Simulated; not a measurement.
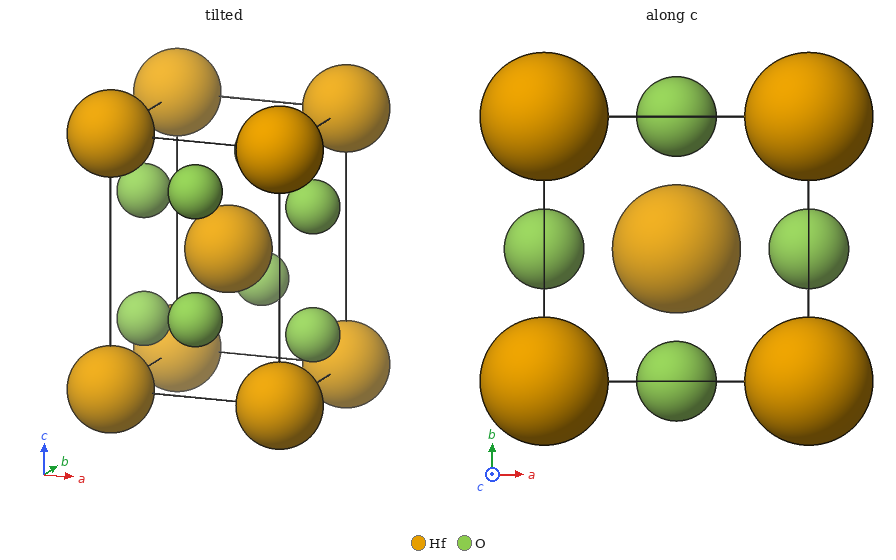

View slightly off an axis and along the c axis, drawn as a spheres-only model. Atoms at the boundary of the conventional unit cell (the box) are drawn once for each face, edge or corner they touch.

HfO2, space group P4_2/nmc (No. 137), a = 3.577 Å, b = 3.577 Å, c = 5.202 Å, α = 90.00°, β = 90.00°, γ = 90.00°. The structure comes from a structure listed in the Materials Project. Earlier steps of the study, as a rule a relaxation of our own, may have changed the cell and positions, so they can lie some per cent off the listed ones. A calculation with the program used it as input.

This one geometry was computed with an electronic-structure code (DFT, plane waves, PAW) at five levels of theory: PBE with spin-orbit coupling, PBE, HSE06, PBE0 and r2SCAN. It was relaxed beforehand with r2SCAN.

Which level gives the highest pressure at this volume, and what does that say about its equilibrium volume?

Answer. Highest: PBE with spin-orbit coupling (5.6 GPa) and PBE (5.9 GPa), which points to the largest equilibrium volume. Lowest, with the smallest volume: HSE06 (-0.1 GPa), PBE0 (0.0 GPa) and r2SCAN (0.0 GPa). Levels within 0.5 GPa of each other can't be told apart.

How does the band gap change with the level of theory?

Answer. PBE: a gap of 4.73 eV, indirect; PBE with spin-orbit coupling: a gap of 4.73 eV, indirect; r2SCAN: a gap of 5.26 eV, indirect; HSE06: a gap of 6.37 eV, indirect; PBE0: a gap of 7.13 eV, indirect.

Collect the results in a table.

Answer.
| level | cutoff (eV) | k-mesh of the run's cell | gap (eV) | pressure (GPa) |
| --- | --- | --- | --- | --- |
| PBE with spin-orbit coupling | 420 | 8×8×6 | 4.73 | 5.6 |
| PBE | 420 | 8×8×6 | 4.73 | 5.9 |
| HSE06 | 420 | 4×4×4 | 6.37 | -0.1 |
| PBE0 | 420 | 4×4×4 | 7.13 | 0.0 |
| r2SCAN | 500 | 8×8×6 | 5.26 | 0.0 |

Gaps are taken on the k-mesh, the band path or extra points of each run.

Time and hardware: 5 timed runs behind this (inputs of 6 atoms) took 4.3 to 49 s of wall time each (median 28 s), on 4 threads of Arm Neoverse V1. Of these: PBE band structure, 4.3 s; r2SCAN single point, 7.7 s; HSE06 single point, 49 s; PBE0 single point, 49 s. Launch command: `dft run input.yaml --threads 4 --pin off --max-ram 6451MiB --backend cpu --events-out ev --progress --plain --runs-dir out`. Each time covers all that its run computed. The hosts were shared, and the program was a development build.
